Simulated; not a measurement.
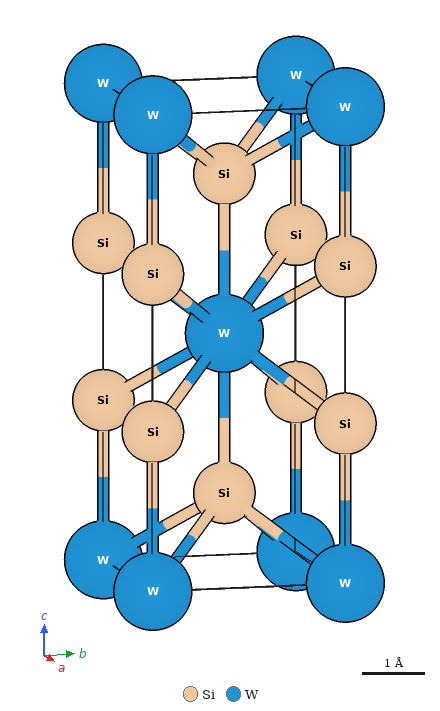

This ball-and-stick model is shown slightly off an axis. The conventional unit cell is outlined; an atom on or near a face, edge or corner is repeated at each equivalent position. Cell: a = 3.21 Å, b = 3.21 Å, c = 7.80 Å, α = 90.00°, β = 90.00°, γ = 90.00°.

Starting structure: a structure as deposited in the Crystallography Open Database. Earlier steps of the study, as a rule a relaxation of our own, may have changed the cell and positions, so they can lie some per cent off the listed ones. The program was used for an electronic-structure calculation on it.

Give a description of the structure.

Answer. It has the composition Si₂W. Its lattice is body-centred tetragonal, its space group I4/mmm (No. 139). Content of the cell: 4 Si, 2 W (Z = 2). The coordination shell of W holds ten Si at about 2.6 Å. Some metal-metal contacts may not be counted. The bonds build a three-dimensional framework.

Level of theory and settings: DFT r2SCAN, scalar-relativistic, plane waves, PAW, a cutoff energy of 500 eV, k-points about 0.20 Å⁻¹ apart, Gaussian smearing of 0.05 eV, no spin polarisation.

Does it come out as a metal, or with a gap?

Answer. No gap: in this calculation bands cross the Fermi level.

Give the Bader charge of each element.

Answer. Si -0.05 e; W +0.10 e.

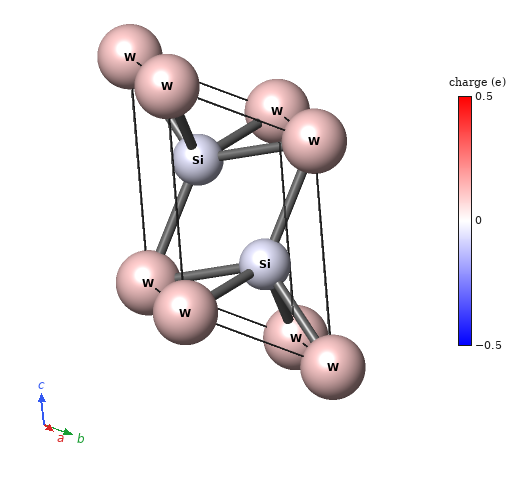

The atoms coloured by those charges. The run's cell of 3 atoms is drawn in a reduced setting, so axes and origin can differ from the first picture.

Can this geometry be taken as optimised?

Answer. Yes. All forces vanish to within 0.01 eV/Å. The pressure is 0.0 GPa, close to zero.

The r2SCAN single point behind this (3 atoms in its input) took 31 s (wall time) on 4 threads of Arm Neoverse V2, with a peak memory of 0.86 GiB. Launch command: `dft run input.yaml --threads 4 --pin off --max-ram 7168MiB --backend cpu --events-out ev --progress --plain --runs-dir out`. The host was shared with other jobs. The program was a development build.
